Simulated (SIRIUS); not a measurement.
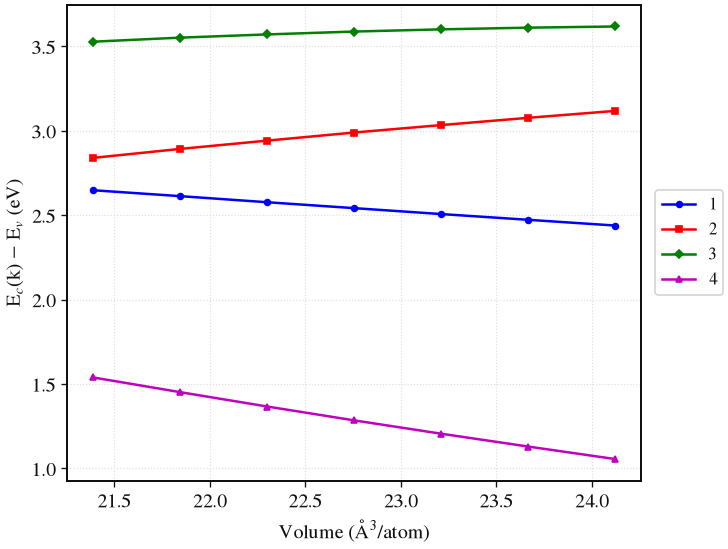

Lowest conduction level at each named k point, counted from the valence-band top at Γ. The curves are numbered.

System: zincblende ZnSe, space group F-43m, 2 atoms in the primitive cell. The cell is scaled uniformly. Method: PBE, all-electron FP-LAPW, no spin polarisation, no spin-orbit coupling, 8×8×8 k mesh, Fermi-Dirac smearing of 0.05 eV (SIRIUS 7.12.0).

Which curve belongs to which k point: K, L, X and Γ?

1 is L; 2 is X; 3 is K; 4 is Γ. Γ falls by 0.48 eV, L falls by 0.21 eV, X rises by 0.28 eV and K rises by 0.09 eV.

Which of these conduction levels is lowest, and does that change?

The lowest is the one at Γ, over the whole range, so among these points the gap stays direct.

Spin-orbit coupling is left out, which matters for Se. LDA, GGA and most meta-GGA functionals understate gaps.

Wall times with 2 atoms in the input: PBE equation of state (6 runs), 56 to 63 s each; PBE single point, 63 s. They ran on one thread of Arm Neoverse V1. The times give a sense of scale, and aren't a controlled comparison. The hosts were shared with other jobs.
